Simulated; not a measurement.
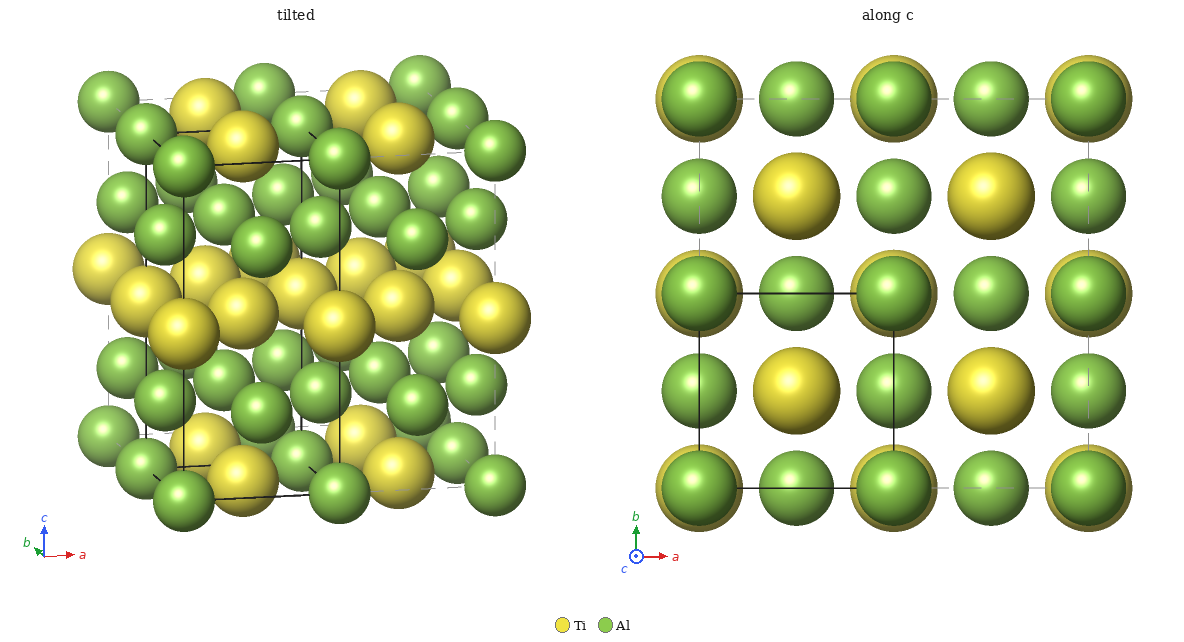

The image is a spheres-only drawing of a crystal, viewed slightly off an axis and along the c axis. The picture spans 2×2×1 cells, one conventional unit cell being drawn with solid lines.

Ti₃Al₅, space group P4/mmm (No. 123), a = 3.69 Å, b = 3.69 Å, c = 7.88 Å, α = 90.00°, β = 90.00°, γ = 90.00°.

Electronic-structure method: unnamed code, DFT PBEsol, scalar-relativistic, plane waves, PAW. Parameters: cutoff 420 eV, the zone sampled with 10×10×6 points, Gaussian smearing of 0.15 eV, no spin polarisation.

Predict the gap.

Answer. No gap: in this calculation bands cross the Fermi level.

How far is the cell from zero pressure?

Answer. The computed pressure is 24.1 GPa (compressed: it would expand).

Provenance: a structure listed in the Materials Project. The cell was then strained or its atoms displaced on purpose. An electronic-structure calculation with the program was run on it.

At this level of theory the run's own cell isn't at rest (compressed, at 24 GPa), so its distances can differ from those at equilibrium, the more so the softer the solid.

Run time: the PBEsol single point behind this (8 atoms in its input) took 10 s of wall time on 2 threads of Intel Xeon Platinum 8375C (Ice Lake), with a peak memory of 0.57 GiB. The host was shared with other jobs. The program was a development build.
